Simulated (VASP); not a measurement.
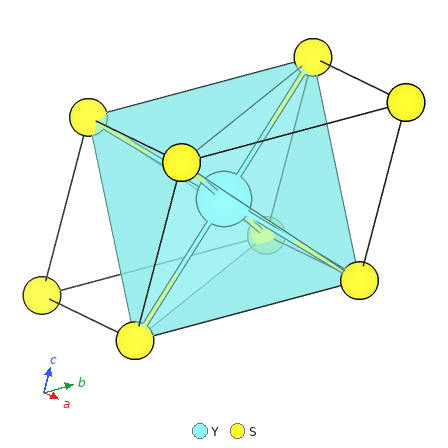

System: YS, space group Fm-3m (No. 225). The picture shows the cell.

Input of the run:
```
SYSTEM = YS
PREC = Accurate ; ENCUT = 520
EDIFF = 1E-8 ; ISMEAR = 0
SIGMA = 0.02 ; LREAL = .False.
LASPH = .True. ; NELM = 80
ALGO = Normal ; ISIF = 3
LWAVE = .False. ; LCHARG = .False.
GGA = PS ; IBRION = 6
NFREE = 2 ; POTIM = 0.015
NSW = 1
```

Command:
```bash
cat potpaw_PBE.64/Y_sv/POTCAR potpaw_PBE.64/S/POTCAR > POTCAR
mpirun -np 1 vasp_std > vasp.out
```

How it was computed, with VASP 6.6.1: plane-wave DFT, no spin polarisation; elastic constants in Voigt order on the axes of the given cell. Level: PBEsol.

- k mesh: 14×14×14
- occupations: Gaussian
- smearing width: 0.02 eV
- potentials: VASP PAW PBE potentials, recommended
- wave cutoff: 520 eV

Predict the Young's modulus as a function of direction in the xy, xz and yz planes.

Over all directions E runs from 56 to 254 GPa, a ratio of 4.5, a strong anisotropy. E is 254 GPa along x, y and z alike, and 56 GPa along the body diagonal x + y + z. The Hill averages are K = 104 GPa and G = 44 GPa; K/G = 2.35.

Stiffness matrix C (GPa), Voigt order:
```tsv
	xx	yy	zz	yz	xz	xy
xx	258.6	26.3	26.3	0.0	0.0	0.0
yy	26.3	258.6	26.3	0.0	0.0	0.0
zz	26.3	26.3	258.6	0.0	0.0	0.0
yz	0.0	0.0	0.0	19.9	0.0	0.0
xz	0.0	0.0	0.0	0.0	19.9	0.0
xy	0.0	0.0	0.0	0.0	0.0	19.9
```

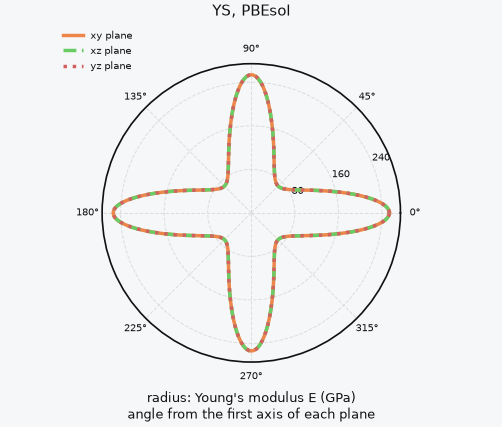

Cost: the PBEsol single point behind this (2 atoms in its input) took 34 min (wall time) on one MPI rank of Intel Xeon Platinum 8488C (Sapphire Rapids). The host was shared with other jobs, which can slow a run.
